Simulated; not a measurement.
**LaAl₄Ni: density, localisation and related maps**

Input file:

```
crystal:
  lattice:
    - [2.084070581, -7.9726105781, 0.0]
    - [2.084070581, 7.9726105781, 0.0]
    - [0.0, 0.0, 6.710096732]
  atoms:
    - { symbol: Al, position: [0.5, 0.5, 0.0] }
    - { symbol: Al, position: [0.5, 0.5, 0.5] }
    - { symbol: Al, position: [0.9204110355, 0.0795889645, 0.75] }
    - { symbol: Al, position: [0.0795889645, 0.9204110355, 0.25] }
    - { symbol: Al, position: [0.3079812615, 0.6920187385, 0.9447567019] }
    - { symbol: Al, position: [0.6920187385, 0.3079812615, 0.0552432981] }
    - { symbol: Al, position: [0.6920187385, 0.3079812615, 0.4447567019] }
    - { symbol: Al, position: [0.3079812615, 0.6920187385, 0.5552432981] }
    - { symbol: La, position: [0.8853247274, 0.1146752726, 0.25] }
    - { symbol: La, position: [0.1146752726, 0.8853247274, 0.75] }
    - { symbol: Ni, position: [0.2254797151, 0.7745202849, 0.25] }
    - { symbol: Ni, position: [0.7745202849, 0.2254797151, 0.75] }
basis:
  ecutwfc: 420
kpoints:
  mp_grid: { grid: [8, 8, 6] }
hamiltonian:
  xc: pbe
scf:
  occupations: { method: gaussian, width: 0.05 }
output:
  forces: true
  stress: true
  eigenvalues: true
  write_density: true
  write_potential: true
  elf: true
  volumetric_format: npy
relax:
  adjacent_minimum: "off"
  f_tol: 0.01
  max_steps: 50
  cell: { stress_tol: 0.1 }
```

Launched as:

```sh
dft run input.yaml --threads 8 --pin off --max-ram 14336MiB --backend cpu --events-out ev --progress --plain --runs-dir out
```

Below, planes, directions and counts refer to the conventional cell (a = 4.17 Å, b = 15.97 Å, c = 6.70 Å, α = 90.00°, β = 90.00°, γ = 90.00°).

The fields are those of the run's last geometry, not of the input's.

Space group Cmcm; computed without spin polarisation.

The calculation used DFT PBE, scalar-relativistic, plane waves, PAW.

In a PAW calculation such maps are meaningful between the atoms, not at the nuclei.

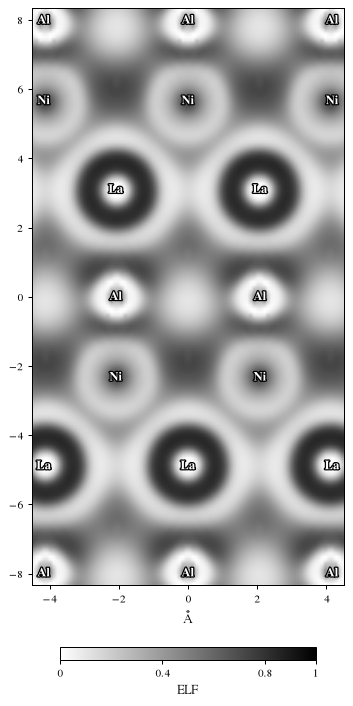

Figure 1. Electron localisation function on the (001) plane of the conventional cell.

Question: What do the fields say about this system?

Answer: The section cuts through Al, La and Ni sites. Al–Ni (2.33 Å): the ELF peaks at about 0.65 between the atoms. La–Al (3.10 Å): the ELF peaks at about 0.65 in the valence shell of Al, 1.0 Å from its nucleus, and drops to about 0.20 between the two atoms. La–Ni (3.30 Å): the ELF is about 0.20 at the midpoint: no shared electron pair shows on this line. The features right at La and Ni lie inside the PAW spheres, where the map follows smoothed inner orbitals and isn't to be read closely.

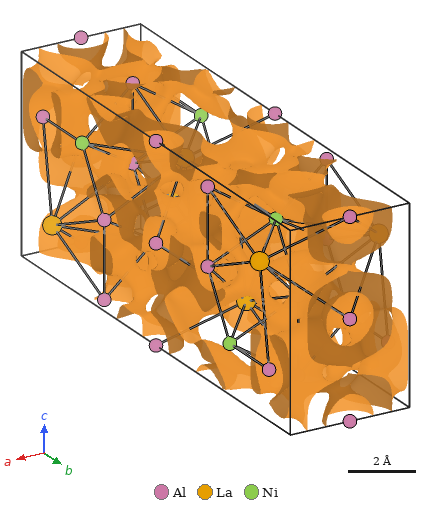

Figure 2. Isosurface of the ELF at 0.55 (orange), seen at an oblique angle. Only the valence region is drawn (cores and ρ < 0.01 e/Å³ removed). Sticks mark near contacts.

Question: Where are the electrons localised?

Answer: At this value the surface marks out one network that runs through the whole crystal, counted in one cell of 24 atoms. Regions shared between cells count once. Along the contacts the grid gives the following. Al–Al (2.62 Å): the ELF peaks at about 0.70 between the atoms.

Question: Does the calculation make it a metal, or give it a gap?

Answer: It has no gap at the Fermi level in this calculation.

The PBE cell relaxation behind this (12 atoms in its input) took 80 s of wall time on 8 threads of Arm Neoverse N1, with a peak memory of 1.5 GiB. The host was shared, and the program was a development build.
